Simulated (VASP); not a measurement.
```cif
data_structure
_symmetry_space_group_name_H-M 'P 1'
_symmetry_Int_Tables_number 1
_cell_length_a 6.3703
_cell_length_b 6.3703
_cell_length_c 3.2899
_cell_angle_alpha 90.000
_cell_angle_beta 90.000
_cell_angle_gamma 120.000
_cell_volume 115.62
loop_
_atom_site_label
_atom_site_type_symbol
_atom_site_fract_x
_atom_site_fract_y
_atom_site_fract_z
_atom_site_occupancy
La1 La 0.66667 0.33333 0.49810 1
La2 La 0.33333 0.66667 0.50190 1
O1 O 0.50461 0.00000 0.00000 1
O2 O 0.00000 0.50461 0.00000 1
O3 O 0.49539 0.49539 0.00000 1
```

Space group P321; a cell that goes back to a database of computed crystals (as listed there, or changed since), not necessarily the ambient phase.

The calculation used VASP 6.6.1, Kohn-Sham DFT of a periodic cell, PBE, VASP PAW PBE potentials, recommended.

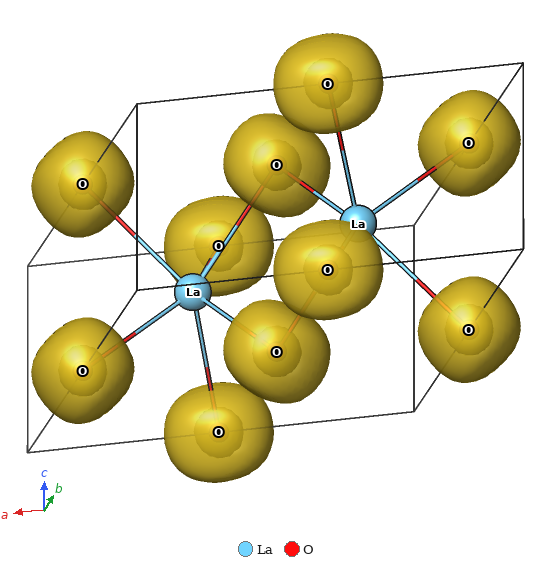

La₂O₃. Isosurface of the electron localisation function at 0.75 (yellow), seen at an oblique angle. Core shells and regions of very low density are left out. Sticks mark near contacts.

In a PAW calculation such maps are meaningful between the atoms, not at the nuclei.

What do the ELF domains correspond to?

Answer. The surface consists of three regions wrapped around O (the valence shell of each), counted in one cell of 5 atoms. Any copies at cell faces, edges or corners count once.

Values along some short contacts:
La–O (2.46 Å): the ELF is about 0.20 at the midpoint (an ionic contact with no shared pair).

The VASP run behind this (5 atoms in its input) took 2.1 min (wall time) on one MPI rank of AMD EPYC 7R43 (Zen 3). The command was `mpirun -np 1 vasp_std > vasp.out`. The host was shared with other jobs.
